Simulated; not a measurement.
**A Fermi-surface study of ZrPt in space group Cmcm**

```
Zr Pt
1.0
     1.71666   -5.20341    0.00000
     1.71666    5.20341    0.00000
     0.00000    0.00000    4.28243
Zr Pt
2 2
Cartesian
  1.7167 -3.7334 3.2118
  1.7167 3.7334 1.0706
  1.7167 -0.9602 3.2118
  1.7167 0.9602 1.0706
```

These are results of DFT PBE, spin-orbit coupling, plane waves, PAW; levels and slopes on a k mesh at the converged density, not measurements. Non-magnetic. With an inversion centre and no moment every band is doubly degenerate; a pair is shown and named once. The levels come from a k mesh of 14×14×12 points. Unrelaxed database geometry. The cell comes from a database of computed structures, not from a measurement.

## 1. The sheets

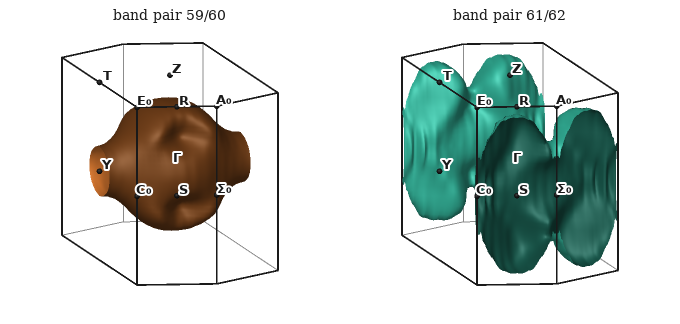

Computed Fermi surface of this crystal. Each panel holds one band. The brighter face of a sheet looks towards empty states.

Question: Summarise the topology of this Fermi surface.

Answer: Two doubly degenerate bands cross the Fermi level; this is a three-dimensional metal. Band pair 63/64 ends within 3 meV of the level without crossing it.

Band pair 59/60: one open hole tube parallel to Γ–Y. Band pair 61/62: one open electron tube parallel to Γ–Y.

Question: What does the calculation give for N(E_F) and the Drude plasma frequency?

Answer: The density of states at the Fermi level is 1.5 states/eV per primitive cell. The intraband plasma frequencies along the cartesian axes x, y and z of the cell as given are 3.8, 2.7 and 2.9 eV.

## 2. Weight on the atoms

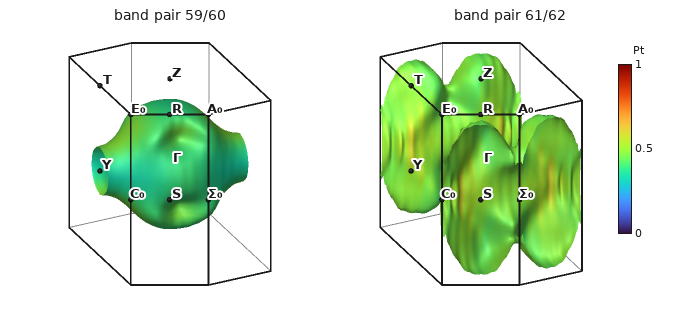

Fermi surface of this crystal, coloured by the weight of the states on Pt (Voronoi cells).

Question: How much Pt character do the sheets have, and what else?

Answer: Band pair 59/60: Zr (59 %) and Pt (41 %). Band pair 61/62: Zr (52 %) and Pt (48 %).

## 3. Speeds

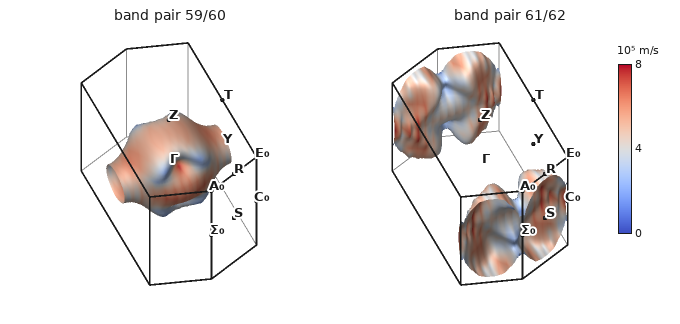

Fermi surface of this crystal, coloured by the Fermi speed.

Question: Give the range and mean of the Fermi speed for each band.

Answer: Band pair 59/60: 2.9 to 6.4 × 10⁵ m/s over most of the sheet, 4.7 × 10⁵ m/s on average over states. Band pair 61/62: 3.0 to 6.8 × 10⁵ m/s over most of the sheet, 4.5 × 10⁵ m/s on average over states.

## 4. Cuts and bands

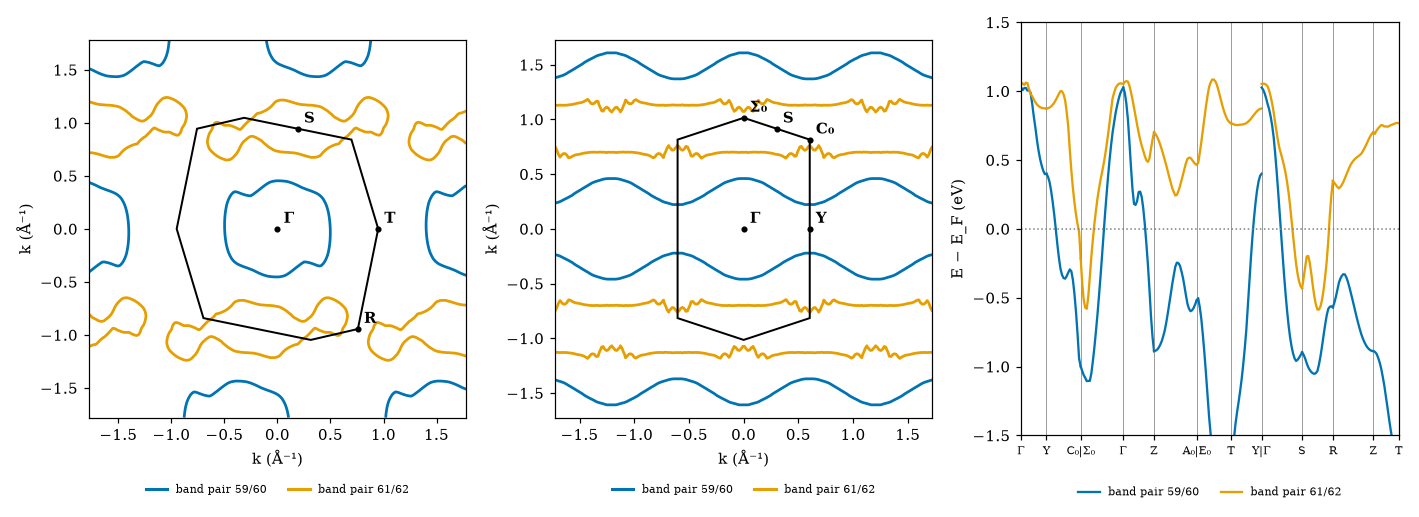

This crystal: cuts through the Fermi surface in the plane through Γ, T and S and the plane through Γ, Y and S, and the bands that cross the Fermi level.

Question: For each band, read its level at the labelled points (eV from the Fermi level).

Answer:
```json
{"band": "band pair 59/60", "Γ": "+1.03", "Y": "+0.40", "T": "below", "Z": "−0.89", "S": "−0.90", "R": "−0.57"}
{"band": "band pair 61/62", "Γ": "+1.05", "Y": "+0.87", "T": "+0.77", "Z": "+0.70", "S": "−0.43", "R": "+0.35"}
```

Negative values are filled states; "above" and "below" lie outside the plotted window.

A band edge lies within 0.03 eV of the Fermi level, so pockets and density of states there aren't settled. The mesh is coarse (steps of 0.14 Å⁻¹). Necks and pockets thinner than about two mesh steps aren't resolved, so separate pockets may in truth be joined.

Time for the whole run: 11 min on 1 thread of Intel(R) Xeon(R) Platinum 8259CL CPU @ 2.50GHz (Skylake/Cascade Lake), with other jobs on the host, peak memory 2 GiB.
